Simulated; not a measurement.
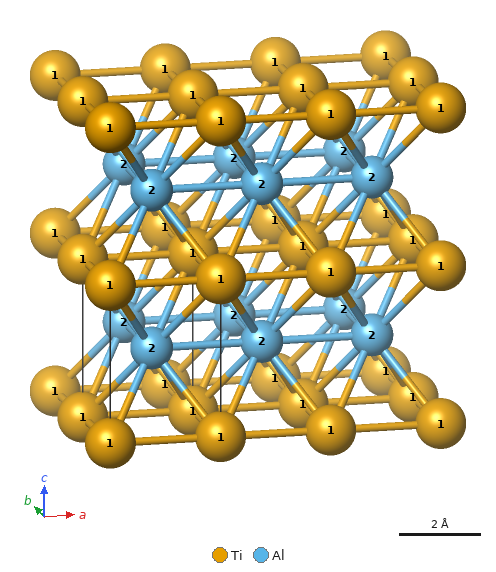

Starting structure of crystalline TiAl (set up in P4/mmm). The picture is a ball-and-stick view of the cell of the calculation, repeated 3 × 2 × 2 with one cell outlined, seen slightly off an axis.

The run lets cell and atoms move.

All numbers below come from an electronic-structure code, Kohn-Sham DFT of a periodic cell, HSEsol, built-in PAW.

Input
```yaml
crystal:
  lattice:
    - [2.8373, 0.0, 0.0]
    - [0.0, 2.8373, 0.0]
    - [0.0, 0.0, 4.0591]
  atoms:
    - { symbol: Ti, position: [0.0, 0.0, 0.0] }
    - { symbol: Al, position: [0.5, 0.5, 0.5] }
hamiltonian:
  xc:
    exchange: hjs_pbesol
    correlation: pbesol
    exx: { coeff: 0.25, omega: 0.207 }
  pseudopotentials: { kind: paw }
kpoints:
  mp_grid: { grid: [5, 5, 4] }
scf:
  occupations: { method: fermi_dirac, width: 0.05 }
output:
  forces: true
  stress: true
  eigenvalues: true
  write_density: true
  write_potential: true
  elf: true
  volumetric_format: npy
relax:
  f_tol: 0.01
  max_steps: 40
  cell: { stress_tol: 0.05 }
```

Launched with:
```bash
dft run input.yaml --threads 2 --pin off --max-ram 5632MiB --backend cpu --events-out ev --progress --plain --runs-dir out
```

Where does the relaxation end?

The energy falls by 9.0 meV per atom in 4 accepted moves (5 points after the start). All forces vanish by symmetry, so only the cell relaxes. The pressure goes from −3.79 to −0.01 GPa. At 1 point the geometry stayed and the basis and grid were re-selected for the new cell (energy shift of 0.1 meV per atom at most each time). The atoms keep their places relative to the cell (all moves are under 0.005 Å). The drawn cell changes as follows: a = b 2.837 → 2.776 Å (−2.2 %), c 4.059 → 4.095 Å (+0.9 %); the volume changes by −3.4 %. Some distances before and after: Ti1–Ti1 2.837 → 2.776 Å, Al2–Al2 2.837 → 2.776 Å, Ti1–Al2 2.854 → 2.836 Å. The space group stays P4/mmm (No. 123). Cost: 47 s on 2 threads of Arm Neoverse V1, with other jobs on the host, peak memory 0.73 GiB.

Step by step:

| step | E − E(0), meV/atom | pressure, GPa | volume, Å³/atom | note |
| --- | --- | --- | --- | --- |
| 0 | 0.00 | -3.79 | 16.338 |  |
| 1 | -6.18 | 2.65 | 15.445 |  |
| 2 | -9.00 | 0.09 | 15.770 |  |
| 3 | -9.13 | -0.02 | 15.779 |  |
| 4 | -9.14 | 0.00 | 15.775 |  |
| 5 | -9.02 | -0.01 | 15.775 | same geometry, new basis |

After the run, drawn alike:

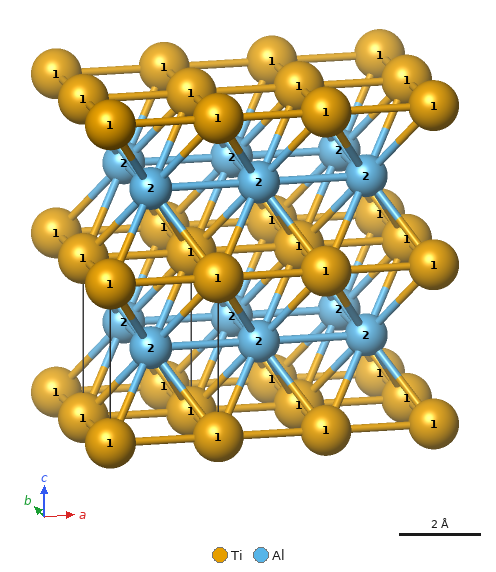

Limits of the set-up: the k-point mesh may be coarse for a cell with partly filled bands.
